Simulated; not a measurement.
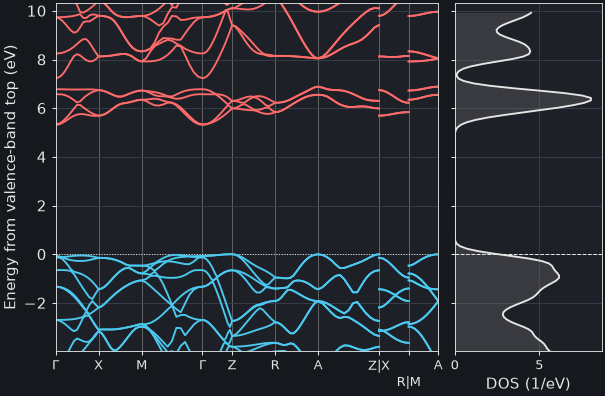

Band structure and density of states. Energies are counted from the top of the valence band. The DOS curve is built from the levels of the k mesh with Gaussians 0.55 eV wide, which also blur the band edges; ripples of that width can come from the mesh.

Question: What lattice type does the k path imply?

Answer: A primitive tetragonal lattice: the path Γ–X–M–Γ–Z–R–A–Z|X–R|M–A runs through the special points of its Brillouin zone.

System: HfO2, space group P4_2/nmc, 6 atoms in the cell; a = 3.558 Å, c = 5.172 Å (tetragonal axes).

Computed with an electronic-structure code: r2SCAN, built-in PAW, no spin polarisation, no spin-orbit coupling, 8×8×5 k mesh, 500 eV cutoff.

Question: Read off the fundamental gap and say whether it is direct.

Answer: The bands leave a gap. The gap along this path is 5.31 eV and indirect, from the valence-band top at Z to the conduction-band bottom at Γ; the smallest direct gap is 5.39 eV, at Γ. At A the top valence band lies only 0.01 eV lower.

Question: How much do the top valence band and the lowest conduction band disperse along the path?

Answer: The top valence band spans 1.0 eV and the lowest conduction band 1.2 eV.

Question: Where is the tallest peak of the filled states in the window?

Answer: Within the window shown, the tallest peak of the filled states lies 0.9 eV under the valence-band top, at about 6.2 states per eV and cell.

Question: What are the direct gaps at Γ, Z and A?

Answer: The direct gaps are 5.39 eV at Γ, 5.99 eV at Z and 6.56 eV at A.

Spin-orbit coupling is left out, which matters for Hf. The PAW data sets were made with another functional. LDA, GGA and most meta-GGA functionals understate gaps. The cell is at 4 GPa in this functional. The usual form of HfO2 is monoclinic.

Timing: the r2SCAN band structure behind this (6 atoms in its input) needed 29 s of wall time on 2 threads of AMD EPYC 7R43 (Zen 3). Command: `dft run input.yaml --threads 2 --pin off --max-ram 5632MiB --backend cpu --events-out ev --progress --plain --runs-dir out`. The host was shared, and the program was a development build.
